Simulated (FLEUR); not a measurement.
**Energy of C along an even scaling of the cell**

System: C (2 atoms in the cell).
Method: Kohn-Sham DFT of a periodic cell, LDA, all-electron, no spin polarisation (FLEUR MaX-R8.1 (later development tree)).

The 5 runs differ only in the geometry, by an even scaling of the cell at fixed fractional positions. The structure derives from an entry of the Crystallography Open Database.

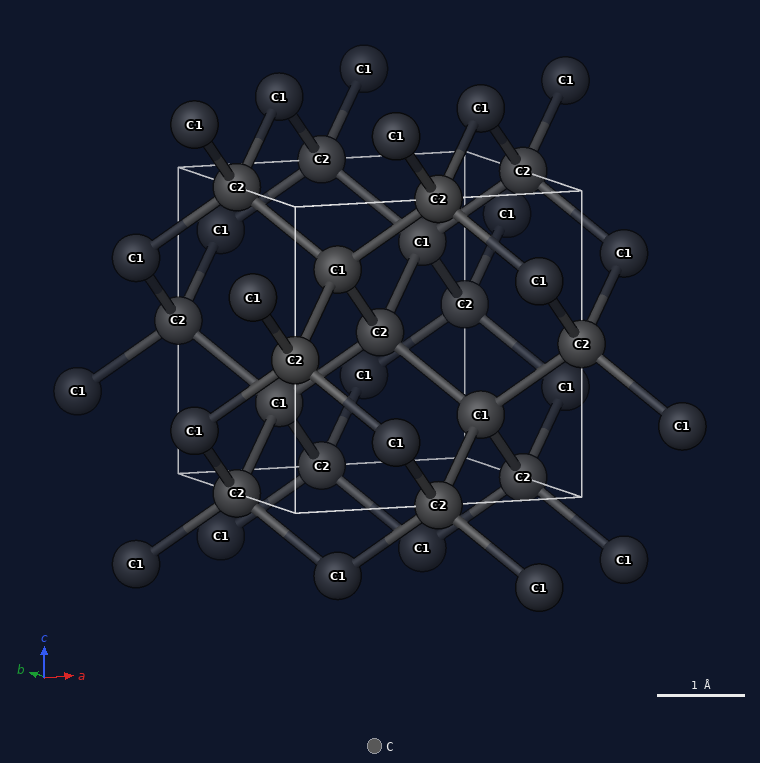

Figure 1. The structure of run 3 (ball-and-stick view of the cell 4 times as large as that of the calculation, set on its symmetry axes, seen slightly off an axis; neighbours outside the cell are drawn fainter; atoms are numbered from 1 in the order of the input).

## Input of run 3
```
<?xml version="1.0" encoding="UTF-8" standalone="no"?>
<fleurInput fleurInputVersion="0.39">
   <comment>
      C                                                                                                   
   </comment>
   <calculationSetup>
      <cutoffs Kmax="5.34" Gmax="16.6" GmaxXC="16.6" numbands="0"/>
      <scfLoop itmax="60" minDistance="0.00001" maxIterBroyd="15" imix="Anderson" alpha="0.05" precondParam="0.0" spinf="2.0" sdNocoIR="T"/>
      <coreElectrons ctail="T" frcor="F" kcrel="0" coretail_lmax="0"/>
      <xcFunctional name="vwn" relativisticCorrections="F"/>
      <magnetism jspins="1"/>
      <soc l_soc="F" theta="0.0" phi="0.0" spav="F"/>
      <expertModes spex="0" secvar="F"/>
      <geometryOptimization l_f="F" forcealpha="1.0" forcemix="BFGS" epsdisp="0.00001" epsforce="0.00001"/>
      <ldaU l_linMix="F" mixParam="0.05" spinf="1.0"/>
   </calculationSetup>
   <cell>
      <bzIntegration valenceElectrons="8.0" mode="hist" fermiSmearingEnergy="0.00183747">
         <kPointListSelection listName="default-1"/>
         <!-- k-points included here -->
         <xi:include xmlns:xi="http://www.w3.org/2001/XInclude" href="kpts.xml"> </xi:include>
      </bzIntegration>
      <!-- symmetry operations included here -->
      <xi:include xmlns:xi="http://www.w3.org/2001/XInclude" href="sym.xml"> </xi:include>
      <bulkLattice scale="1.0000000000">
         <bravaisMatrix>
            <row-1>    0.0000000000000000     3.3700808788279017     3.3700808788279017</row-1>
            <row-2>    3.3700808788279017     0.0000000000000000     3.3700808788279017</row-2>
            <row-3>    3.3700808788279017     3.3700808788279017     0.0000000000000000</row-3>
         </bravaisMatrix>
      </bulkLattice>
   </cell>
   <atomSpecies>
      <species name="Carbon (C)" element="C" atomicNumber="6">
         <mtSphere radius="1.31" gridPoints="447" logIncrement="0.023"/>
         <atomicCutoffs lmax="8" lnonsphr="6"/>
         <electronConfig flipSpins="F">
            <coreConfig>(1s1/2)</coreConfig>
            <valenceConfig>(2s1/2) (2p1/2) (2p3/2)</valenceConfig>
            <stateOccupation state="(2p1/2)" spinUp="0.333333" spinDown="0.333333"/>
            <stateOccupation state="(2p3/2)" spinUp="0.666667" spinDown="0.666667"/>
         </electronConfig>
         <energyParameters s="2" p="2" d="3" f="4"/>
         <lo type="SCLO" l="0" n="2" eDeriv="2"/>
         <lo type="SCLO" l="1" n="2" eDeriv="2"/>
         <lo type="SCLO" l="2" n="3" eDeriv="2"/>
      </species>
   </atomSpecies>
   <atomGroups>
      <atomGroup species="Carbon (C)">
         <relPos label="                   1">-3.000/8.000 -3.000/8.000 -3.000/8.000</relPos>
         <relPos label="                   2">3.000/8.000 3.000/8.000 3.000/8.000</relPos>
         <force calculate="T" relaxXYZ="TTT"/>
      </atomGroup>
   </atomGroups>
   <output dos="F" band="F" slice="F">
      <checks vchk="F" cdinf="F"/>
      <bandDOS minEnergy="-.5*Htr" maxEnergy="0.5*Htr" sigma="0.015" storeEVData="T"/>
      <vacuumDOS vacdos="F" integ="F" star="F" nstars="0" locx1="0.0" locy1="0.0" locx2="0.0" locy2="0.0" nstm="0" tworkf="0.0"/>
      <unfoldingBand unfoldBand="F" supercellX="1" supercellY="1" supercellZ="1"/>
      <plotting iplot="0" polar="F">
         <plot TwoD="T" vec1="  1.0  0.0  0.0" vec2="  0.0  1.0  0.0" vec3="  0.0  0.0  1.0" zero="  0.0  0.0  0.0" file="plot"/>
      </plotting>
      <chargeDensitySlicing numkpt="0" minEigenval="0.0" maxEigenval="0.0" nnne="0" pallst="F"/>
      <specialOutput eonly="F"/>
      <moessbauerParams electricFieldGradient="T" isomerShift="T" coreHyperfine="T" valenceHyperfine="T"/>
      <magneticCircularDichroism mcd="F" energyLo="-10.0" energyUp="0.0"/>
   </output>
  <!-- We include the file relax.xml here to enable relaxations (see documentation) -->
  <xi:include xmlns:xi="http://www.w3.org/2001/XInclude" href="relax.xml"> <xi:fallback/> </xi:include>
</fleurInput>
```

Command:
```bash
inpgen -f crystal.txt -profile fastHighL; fleur_MPI
```

Run 4 has the same physical settings and fractional positions; its lattice vectors (Å) are:
```
   0.000000    1.806838    1.806838
   1.806838    0.000000    1.806838
   1.806838    1.806838    0.000000
```

## Results, with one run withheld

```csv
run,volume per atom (Å³),"free energy per atom, from the lowest run given (meV)",gap on the mesh (eV)
1,5.332,7.49,4.26
2,5.445,0.00,4.21
3,5.672,6.00,4.11
4,5.899,?,?
5,6.012,58.39,3.97
```

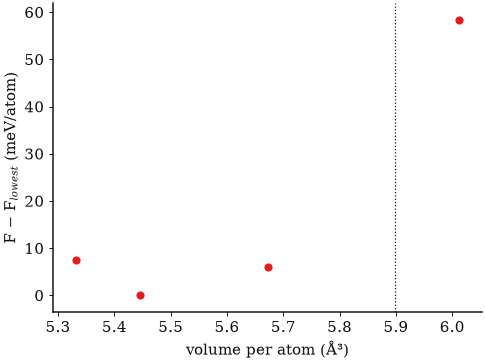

Figure 2. Free energy per atom of the runs given; the dotted line marks run 4.

Estimate the energy of run 4 from the others.

A quadratic polynomial in V^(−2/3) (the Birch–Murnaghan form), fitted to the 4 runs given, misses them by at most 0.03 meV per atom. With x = V^(−2/3) − 0.31690 Å⁻², it reads F = 1.5513 − 1359.8 x + 1.781e+05 x² (meV per atom). At run 4 it gives 35.97 meV per atom, and the run itself gives 35.81. The fit has its minimum at 5.506 Å³ per atom, where V d²F/dV² gives 474 GPa: the bulk modulus at this level, since symmetry fixes the shape and the positions. The gap on the mesh goes, without turning, from 4.26 eV in run 1 to 3.97 eV in run 5; run 4 has 4.02 eV. These are gaps of this functional on this mesh, which can miss the band edges; they aren't the measured gap.

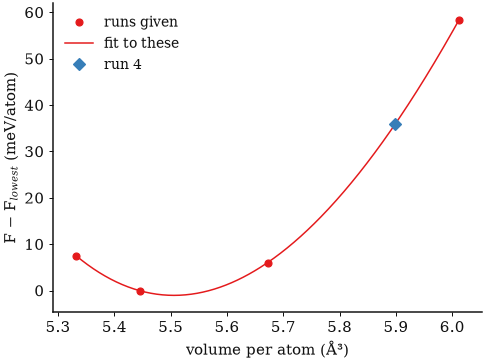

Figure 3. The fit and the withheld run.

## Output (run 4)
```
Welcome to FLEUR        (www.flapw.de)
      MaX-Release 8.1          (www.max-centre.eu)

 ========== k-point set info ==========
 Selected k-point list: default-1
 k-point list type: mesh
 13 x 13 x 13
 Number of k points: 84

 ------------Calculation Setup---------------------------
 Number of MPI-tasks      :            1
 Number of PE/node        :            1
 Number of OMP-threads    :            1
 Most efficient MPI parallelization for:
           1           2           3           4           6           7          12          14          21          28          42          84
 Additional eigenvalue parallelization possible
 Number of basis functions:          244
 Approximate size of matrices (H+S) per k-point:         0.001 GB
 --------------------------------------------------------

 Iteration:     1   Distance:      24.48005458 me/bohr^3

 Iteration:     2   Distance:      23.06042314 me/bohr^3

 Iteration:     3   Distance:       3.83746600 me/bohr^3

 Iteration:     4   Distance:       1.49600173 me/bohr^3

 Iteration:     5   Distance:       0.26227626 me/bohr^3

 Iteration:     6   Distance:       0.04517424 me/bohr^3

 Iteration:     7   Distance:       0.00922085 me/bohr^3

 Iteration:     8   Distance:       0.00055495 me/bohr^3

 Iteration:     9   Distance:       0.00021391 me/bohr^3

 Iteration:    10   Distance:       0.00000350 me/bohr^3

 ********************************************************************
 Run finished successfully
 Stop message:
   all done
 ********************************************************************
```

Timing: 5 timed runs behind this (LDA equation of state; inputs of 2 atoms) needed 9 to 11 s of wall time each (median 10 s), on one thread of Arm Neoverse V1. The hosts were shared with other jobs.
